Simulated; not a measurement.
Ti15AlHO32 (cell with a defect), 49 atoms, a = 8.85 Å, b = 8.85 Å, c = 8.85 Å, α = 95.85°, β = 116.68°, γ = 116.68°.

Computed without spin polarisation.

Computed with DFT PBE, scalar-relativistic, plane waves, PAW.

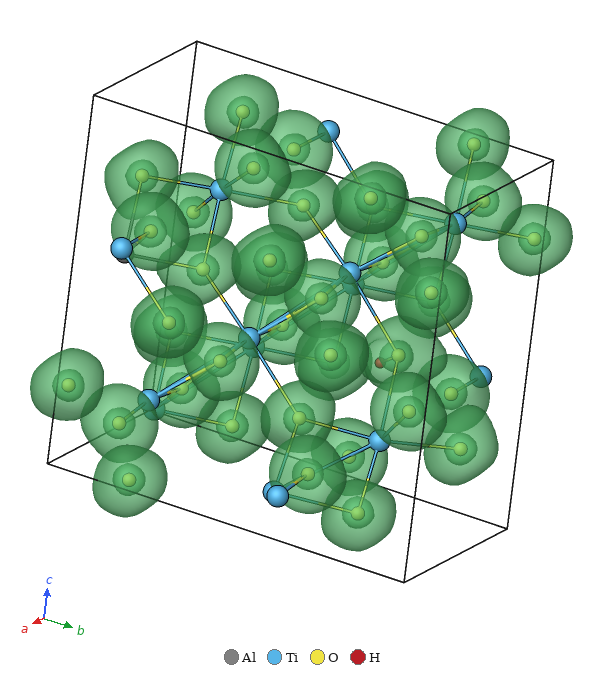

Ti15AlHO32 (cell with a defect). Isosurface of the electron localisation function at 0.7 (green), seen slightly off an axis. Core shells and regions of very low density are left out. Sticks mark near contacts.

In a PAW calculation such maps are meaningful between the atoms, not at the nuclei.

Where are the electrons localised?

Answer. The ELF exceeds this value in five regions on O in which the atom's valence shell and bonds are merged, 26 regions wrapped around O (the valence shell of each) and one joined region spread over several atoms (H, O), in which their bonds and any lone pairs are merged, counted in one cell of 49 atoms. Any copies at cell faces, edges or corners count once. Along the contacts the grid gives the following. O–H (0.98 Å): the ELF climbs to about 1 towards the hydrogen, as it does in any bond to H: a covalent bond by its length. Ti–O (1.82 Å): the ELF peaks at about 0.80 in the valence shell of O, 0.5 Å from its nucleus, and is about 0.30 at the midpoint: no localised pair shows between them.

Does the calculation give a band gap?

Answer. It is gapped, with a Kohn–Sham gap of 2.2 eV at the computed k-points, an upper bound to the gap of this method.

The PBE relaxation behind this (49 atoms in its input) took 1.9 min on 8 threads of Intel Xeon 6975P-C (Granite Rapids), with a peak memory of 2.6 GiB. The command was `dft run input.yaml --threads 8 --pin off --max-ram 22528MiB --backend cpu --events-out ev --progress --plain --runs-dir out`. The host was shared with other jobs. The program was a development build.
